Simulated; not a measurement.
This input was run:

```
crystal:
  lattice:
    - [3.2024995621, 0.0, 0.0]
    - [0.0, 3.2024995621, 0.0]
    - [0.0, 0.0, 23.4948902205]
  atoms:
    - { symbol: Si, position: [0.0, 0.0, 0.3617807923] }
    - { symbol: W, position: [0.5, 0.5, 0.4168358263] }
    - { symbol: Si, position: [0.0, 0.0, 0.4718908602] }
    - { symbol: Si, position: [0.5, 0.5, 0.5281091398] }
    - { symbol: W, position: [0.0, 0.0, 0.5831641737] }
    - { symbol: Si, position: [0.5, 0.5, 0.6382192077] }
basis:
  ecutwfc: 420
kpoints:
  mp_grid: { grid: [9, 9, 1] }
hamiltonian:
  xc: pbesol
scf:
  occupations: { method: gaussian, width: 0.1 }
output:
  forces: true
  eigenvalues: true
  write_density: true
  write_potential: true
  elf: true
  volumetric_format: npy
relax:
  adjacent_minimum: "off"
  f_tol: 0.03
  max_steps: 70
  constraints: [{ sites: [0, 1, 2] }]
efield:
  axis: 3
  dipole_correction: true
  ramp_width: 0.04
```

Command:
```bash
dft run input.yaml --threads 1 --pin off --max-ram 2560MiB --backend cpu --events-out ev --progress --plain --runs-dir out
```

What does the potential across the slab give for the work function?

The work function is 4.56 eV on the top face and 4.62 eV on the bottom face. The two vacuum levels nearly agree, so the slab has next to no dipole along its normal. The outermost atoms are 6.4 Å apart, which leaves 17.1 Å of vacuum in a cell 23.5 Å high.

Spin-orbit coupling is left out, which matters for W.

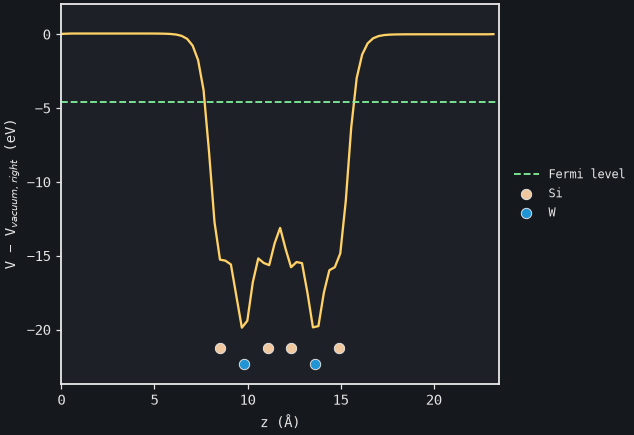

Plane-averaged electrostatic potential energy of an electron across the slab; circles at the bottom mark the heights of the atoms (positions after relaxation).

A run of the PBEsol relaxation behind this (6 atoms in its input) took 24 s on one thread of Intel Xeon 6975P-C (Granite Rapids), with a peak memory of 0.5 GiB. The host was shared, so the time is rough. The program was a development build.
